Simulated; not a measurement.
## Electronic structure of SiC in real space

Input file:

```
crystal:
  lattice:
    - [0.0, 2.174, 2.174]
    - [2.174, 0.0, 2.174]
    - [2.174, 2.174, 0.0]
  atoms:
    - { symbol: Si, position: [0.0, 0.0, 0.0] }
    - { symbol: C, position: [0.75, 0.75, 0.75] }
basis:
  ecutwfc: 420
kpoints:
  mp_grid: { grid: [12, 12, 12] }
hamiltonian:
  xc: pbe
scf:
  occupations: { method: gaussian, width: 0.02 }
output:
  forces: true
  stress: true
  eigenvalues: true
  write_density: true
  write_potential: true
  elf: true
  volumetric_format: npy
relax:
  adjacent_minimum: "off"
  f_tol: 0.005
  max_steps: 80
  cell: { stress_tol: 0.05 }
```

Command:

```sh
dft run input.yaml --threads 4 --pin off --max-ram 12288MiB --backend cpu --events-out ev --progress --plain --runs-dir out
```

Below, planes, directions and counts refer to the conventional cell (a = 4.38 Å, b = 4.38 Å, c = 4.38 Å, α = 90.00°, β = 90.00°, γ = 90.00°).

The fields are those of the run's last geometry, not of the input's.

Space group F-43m.

Method: DFT PBE, scalar-relativistic, plane waves, PAW.

Core electrons are frozen (PAW), and the valence fields are smoothed inside the atomic spheres.

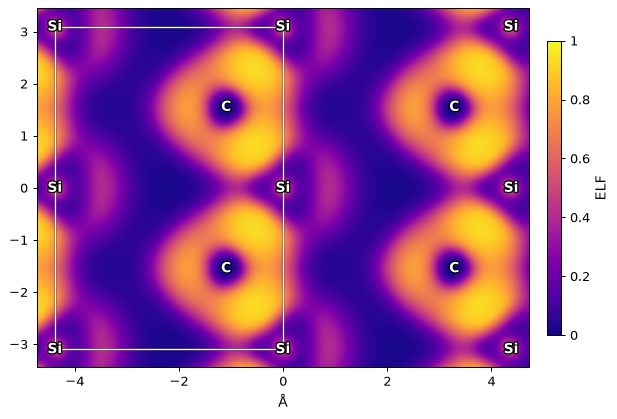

Figure 1. ELF on the (011) plane of the conventional cell.

Q: Interpret the plot.

A: Atoms in the plane: Si and C. Si–C (1.90 Å): the ELF peaks at about 0.95 between the atoms: a covalent bond.

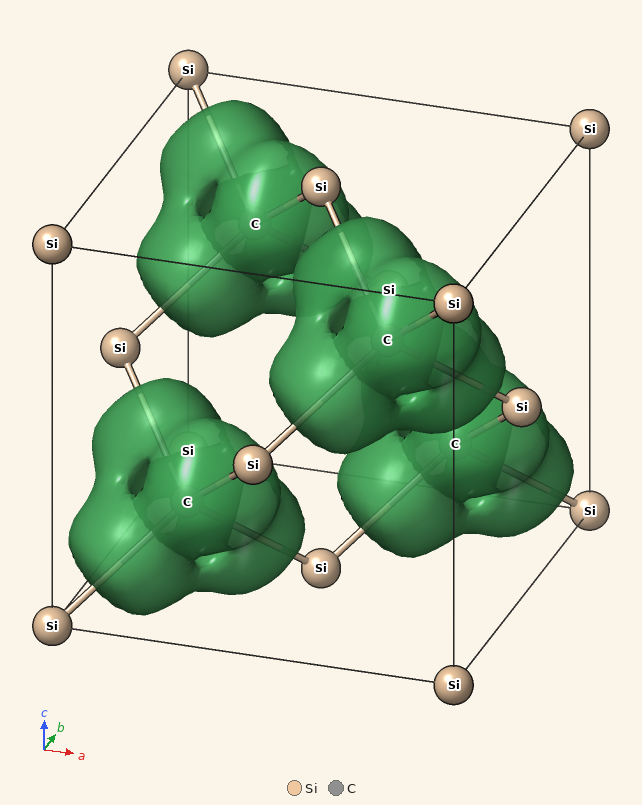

Figure 2. Isosurface of the ELF at 0.7 (green), seen at an oblique angle. Core shells and regions of very low density are left out. Sticks mark near contacts.

Q: Where are the electrons localised?

A: The ELF exceeds this value in four regions on C in which the atom's valence shell and bonds are merged, counted in one cell of 8 atoms. Any copies at cell faces, edges or corners count once.

Q: Does the calculation make it a metal, or give it a gap?

A: It is gapped, with a Kohn–Sham gap of 1.4 eV at the computed k-points (the band edges may lie off the mesh, which would make the gap smaller).

Time and hardware: a run of the PBE cell relaxation behind this (2 atoms in its input) took 3.7 s of wall time on 4 threads of Arm Neoverse V1, with a peak memory of 0.3 GiB. The host was shared, and the program was a development build.
